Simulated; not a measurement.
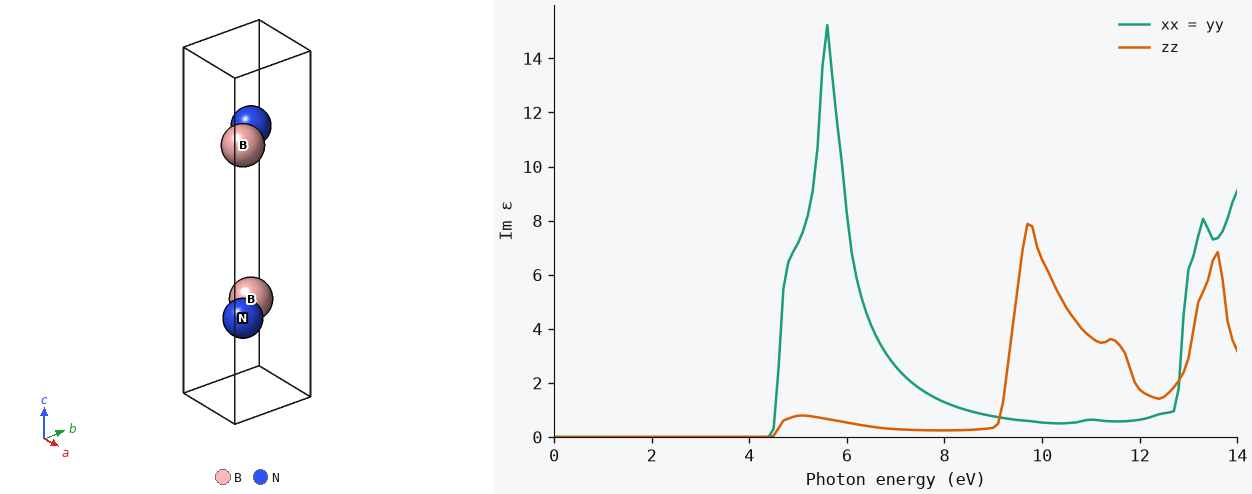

Imaginary part of the dielectric function from interband transitions, 18×18×6 mesh, 0.1 eV broadening. The structure is drawn too.

This input was run:

```
crystal:
  lattice:
    - [2.5043124709, 0.0, 0.0]
    - [-1.2521562355, 2.1687982188, 0.0]
    - [0.0, 0.0, 7.0337068085]
  atoms:
    - { symbol: B, position: [0.3333333333, 0.6666666667, 0.25] }
    - { symbol: B, position: [0.6666666667, 0.3333333333, 0.75] }
    - { symbol: "N", position: [0.3333333333, 0.6666666667, 0.75] }
    - { symbol: "N", position: [0.6666666667, 0.3333333333, 0.25] }
basis:
  ecutwfc: 420
kpoints:
  mp_grid: { grid: [12, 12, 4] }
hamiltonian:
  xc: pbesol
scf:
  occupations: { method: gaussian, width: 0.01 }
  n_extra_bands: 16
output:
  eigenvalues: true
  optics: { e_range: [0, 14], sigma: 0.1, nscf_kmesh: { grid: [18, 18, 6] } }
checkpoint:
  read: start.run
  write: ck
  compress: false
  write_wavefunctions: false
  write_every: 100000
```

Command:
```bash
dft run input.yaml --threads 1 --pin off --max-ram 1228MiB --backend cpu --events-out ev --progress --plain --runs-dir out
```

### Where does absorption set in?

The smallest direct gap is 4.60 eV; Im ε reaches a twentieth of its peak at about 4.6 eV.

### Where are the main peaks of Im ε?

The most prominent peaks of Im ε (xx = yy) lie at 5.6 eV (15). For zz they lie at 9.7 eV (7.9) and 13.6 eV (6.8).

### Does it absorb visible light at this level?

It doesn't absorb visible light: direct transitions start above 3.2 eV, in the ultraviolet.

Independent particles: no excitons or local fields.

Cost: the run behind this (4 atoms in its input, 3 SCF iterations) took 92 s of wall time on one thread of Arm Neoverse N1. The host was shared, so the time is rough. The program was a development build.
